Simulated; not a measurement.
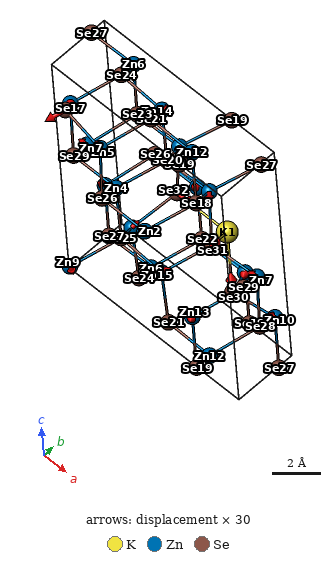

A relaxation of a defect cell of composition KZn15Se16 (cell charge −1). The starting structure is drawn; red arrows show the displacements, 30 times their true length.

Style: ball-and-stick. Shown: the cell of the calculation, slightly off an axis.

The calculation used DFT PBE, scalar-relativistic, plane waves, PAW.

The input:
```yaml
crystal:
  lattice:
    - [-5.7317611755, 5.7317611755, -5.7317611755]
    - [-5.7317611755, -5.7317611755, 5.7317611755]
    - [5.7317611755, 5.7317611755, 5.7317611755]
  atoms:
    - { symbol: K, position: [0.75, 0.75, 0.5] }
    - { symbol: Zn, position: [0.494903708, 0.0044628607, 0.5] }
    - { symbol: Zn, position: [0.494903708, 0.75, 0.7544628607] }
    - { symbol: Zn, position: [0.25, 0.25, 0.5] }
    - { symbol: Zn, position: [0.2595591527, 0.005096292, 0.755096292] }
    - { symbol: Zn, position: [0.25, 0.75, 0.0] }
    - { symbol: Zn, position: [0.0044628607, 0.494903708, 0.5] }
    - { symbol: Zn, position: [0.005096292, 0.2595591527, 0.755096292] }
    - { symbol: Zn, position: [0.005096292, 0.005096292, 0.0095591527] }
    - { symbol: Zn, position: [0.0044628607, 0.75, 0.244903708] }
    - { symbol: Zn, position: [0.75, 0.494903708, 0.7544628607] }
    - { symbol: Zn, position: [0.75, 0.25, 0.0] }
    - { symbol: Zn, position: [0.75, 0.0044628607, 0.244903708] }
    - { symbol: Zn, position: [0.4955371393, 0.4955371393, -0.0095591527] }
    - { symbol: Zn, position: [0.4955371393, 0.2404408473, 0.2455371393] }
    - { symbol: Zn, position: [0.2404408473, 0.4955371393, 0.2455371393] }
    - { symbol: Se, position: [0.0460910597, 0.0460910597, 0.7960910597] }
    - { symbol: Se, position: [0.75, 0.2453427991, 0.7518236376] }
    - { symbol: Se, position: [0.75, 0.0018236376, -0.0046572009] }
    - { symbol: Se, position: [0.4981763624, 0.4981763624, 0.7435191615] }
    - { symbol: Se, position: [0.5064808385, 0.2546572009, 0.0046572009] }
    - { symbol: Se, position: [0.4981763624, -0.0064808385, 0.2481763624] }
    - { symbol: Se, position: [0.2453427991, 0.75, 0.7518236376] }
    - { symbol: Se, position: [0.2546572009, 0.5064808385, 0.0046572009] }
    - { symbol: Se, position: [0.2546572009, 0.2546572009, 0.2564808385] }
    - { symbol: Se, position: [0.2453427991, 0.0018236376, 0.5] }
    - { symbol: Se, position: [0.0018236376, 0.75, -0.0046572009] }
    - { symbol: Se, position: [-0.0064808385, 0.4981763624, 0.2481763624] }
    - { symbol: Se, position: [0.0018236376, 0.2453427991, 0.5] }
    - { symbol: Se, position: [0.75, 0.75, 0.2039089403] }
    - { symbol: Se, position: [0.75, 0.4539089403, 0.5] }
    - { symbol: Se, position: [0.4539089403, 0.75, 0.5] }
  host:
    lattice:
      - [0.0, 2.8658805878, 2.8658805878]
      - [2.8658805878, 0.0, 2.8658805878]
      - [2.8658805878, 2.8658805878, 0.0]
    atoms:
      - { symbol: Zn, position: [0.0, 0.0, 0.0] }
      - { symbol: Se, position: [0.75, 0.75, 0.75] }
total_charge: -1
basis:
  ecutwfc: 420
  xc_grid: 2
kpoints:
  mp_grid: { grid: [2, 2, 2], shift: [0.5, 0.5, 0.5] }
hamiltonian:
  xc: pbe
scf:
  occupations: { method: gaussian, width: 0.02 }
output:
  forces: true
  stress: false
  eigenvalues: true
  charged_corrections:
    defect_position: [0.75, 0.75, 0.5]
    epsilon: [[10.7895, 0.0, 0.0], [0.0, 10.7895, 0.0], [0.0, 0.0, 10.7895]]
  write_density: true
  write_potential: true
  elf: true
  volumetric_format: npy
relax:
  adjacent_minimum: "off"
  f_tol: 0.03
  max_steps: 40
```

Launched with:
```bash
dft run input.yaml --threads 8 --pin off --max-ram 16384MiB --backend cpu --events-out ev --progress --plain --runs-dir out
```

What did the optimiser do to the structure, and how much energy did it gain?

Answer. The energy falls by 19.1 meV per cell of the calculation in 2 geometry steps. Largest force component: 0.084 eV/Å at the start, 0.014 eV/Å at the end. The largest moves, 0.034 Å, are those of Se17, Se30, Se31 and Se32. Se32 goes along +a. Largest moves by element: Se 0.034 Å, Zn 0.016 Å. K stays in place. The cell stays as it was. Near-neighbour distances that change, for instance: K1–Se17 2.940 → 2.906 Å, Zn10–Se30 2.421 → 2.412 Å, Zn10–Se26 2.478 → 2.486 Å. The run took 51 s on 8 threads of Arm Neoverse V1 (shared host), peak memory 2.3 GiB.

Limits of the set-up: the cell is charged, on a uniform background, and energies carry no finite-size correction.
